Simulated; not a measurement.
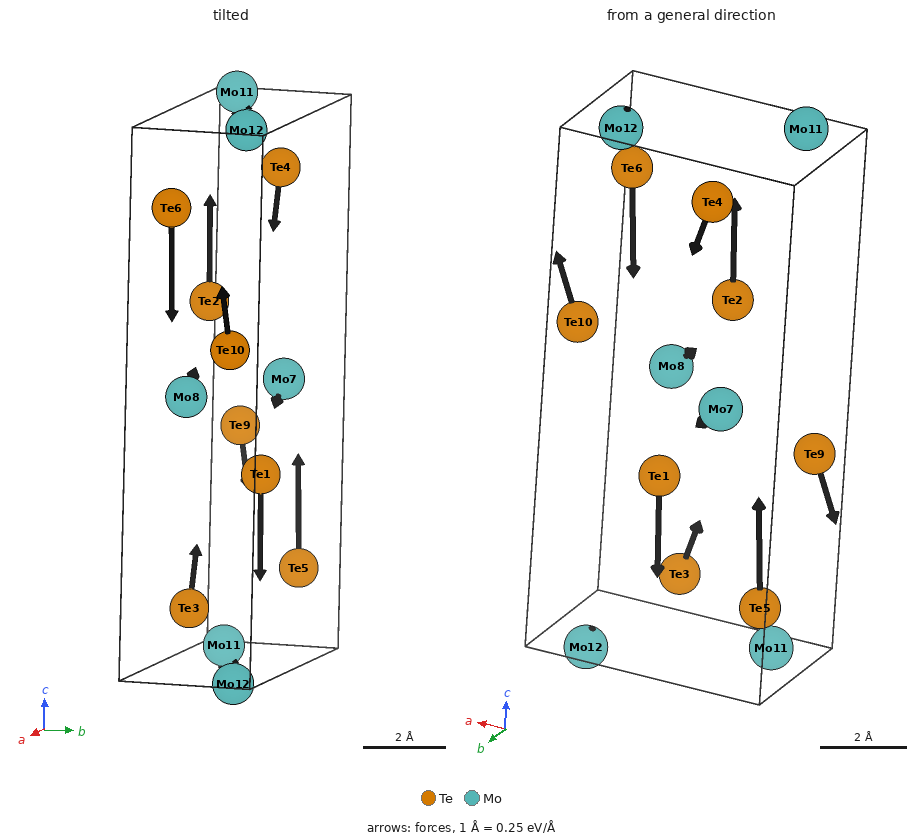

View slightly off an axis and from a general direction, drawn as a spheres-only model. The simulation cell is outlined; an atom on or near a face, edge or corner is repeated at each equivalent position. The arrows are the computed forces on the atoms.

System: Te$_{2}$Mo. Level of theory and settings: DFT, PAW plane waves, PBE, plane waves up to 420 eV, k-point mesh 5×9×3, Fermi-Dirac smearing of 0.1 eV, no spin polarisation.

Is the structure at rest?

Answer. No. The atoms still feel forces of up to about 0.61 eV/Å, far above a usual threshold of 0.01 to 0.03 eV/Å.

The geometry is that of a structure as deposited in the Crystallography Open Database, scaled to 97.2 % of the listed volume, without relaxation. It was the input of a calculation with the program.

Cost: the run behind this (12 atoms in its input) needed 82 s (wall time) on one thread of Intel Xeon 6975P-C (Granite Rapids), with a peak memory of 1.7 GiB. The host was shared, so the time is rough. The program was a development build.
